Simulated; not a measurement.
**Al: density, localisation and related maps**

Input file:

```
crystal:
  lattice:
    - [2.8363427619, -0.1132176851, -0.0146446169]
    - [-1.5162207724, 2.23164601, 0.0247805913]
    - [-0.04813315, 0.0662578236, 10.3893878584]
  atoms:
    - { symbol: Al, position: [0.0091103838, 0.0060195843, -0.0006981859] }
    - { symbol: Al, position: [0.3296235064, 0.6647680852, 0.2510548297] }
    - { symbol: Al, position: [-0.0060706961, -0.0019501118, 0.4993553844] }
    - { symbol: Al, position: [0.6673368058, 0.3311624423, 0.7502879718] }
basis:
  ecutwfc: 420
kpoints:
  mp_grid: { grid: [12, 12, 4] }
hamiltonian:
  xc: pbesol
scf:
  occupations: { method: gaussian, width: 0.15 }
output:
  forces: true
  stress: true
  eigenvalues: true
  write_density: true
  write_potential: true
  elf: true
  volumetric_format: npy
relax:
  adjacent_minimum: "off"
  f_tol: 0.01
  max_steps: 80
```

Run with:

```sh
dft run input.yaml --threads 2 --pin off --max-ram 5120MiB --backend cpu --events-out ev --progress --plain --runs-dir out
```

Below, planes, directions and counts refer to the conventional cell (a = 2.50 Å, b = 2.70 Å, c = 10.39 Å, α = 89.02°, β = 89.60°, γ = 66.12°).

The fields are those of the run's last geometry, not of the input's.

Space group P-1; a cell that goes back to a database of computed crystals (as listed there, or changed since), not necessarily the ambient phase; computed pressure about 7 GPa in this cell.

These are results of an electronic-structure code, DFT PBEsol, scalar-relativistic, plane waves, PAW, not measurements.

In a PAW calculation such maps are meaningful between the atoms, not at the nuclei.

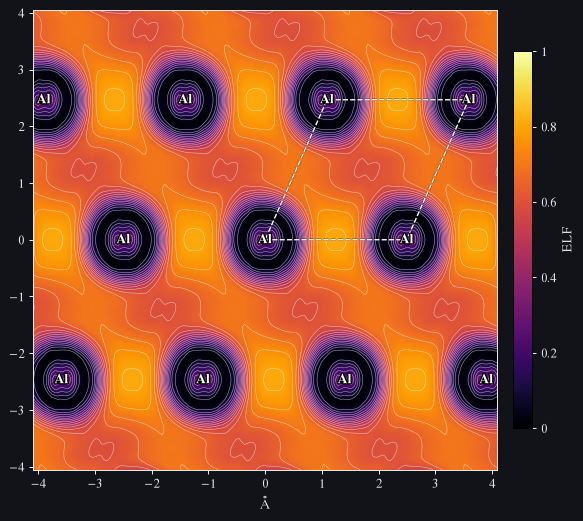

Figure 1. ELF on the (001) plane of the conventional cell.

Question: Describe what can be read from this map.

Answer: The plane passes through Al nuclei.
Al–Al (2.50 Å): the ELF peaks at about 0.80 between the atoms.
Al–Al (2.70 Å): the ELF peaks at about 0.70 between the atoms.

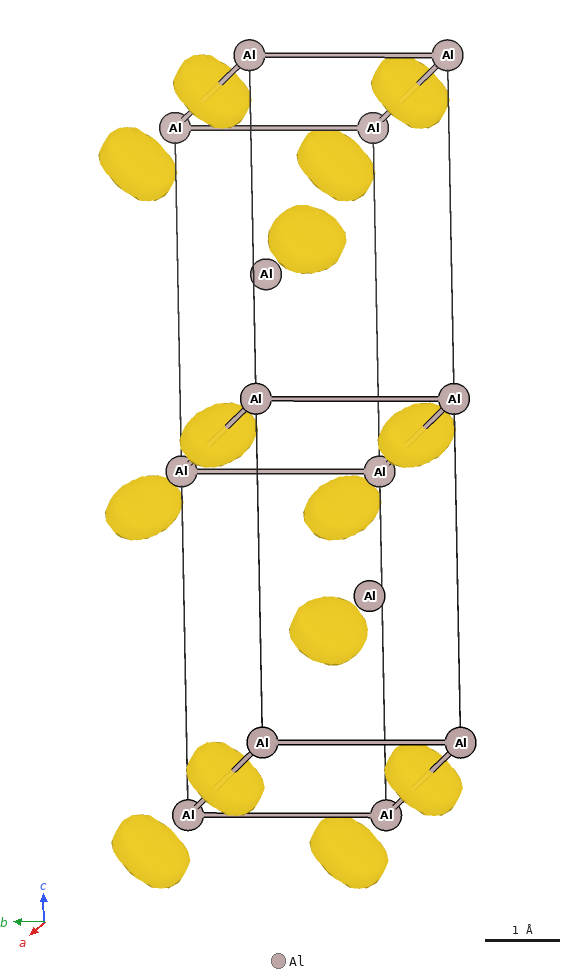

Figure 2. Isosurface of the electron localisation function at 0.75 (yellow), seen at an oblique angle. Core shells and regions of very low density are left out. Sticks mark near contacts.

Question: Where are the electrons localised?

Answer: The surface consists of four regions between bonded Al–Al atoms, counted in one cell of 4 atoms. Regions shared between cells count once.

Question: Metal or insulator at this level of theory?

Answer: It is gapless in this calculation (a metal or semimetal).

The PBEsol relaxation behind this (4 atoms in its input) took 20 s (wall time) on 2 threads of Intel Xeon 6975P-C (Granite Rapids), with a peak memory of 0.61 GiB. The host was shared, and the program was a development build.
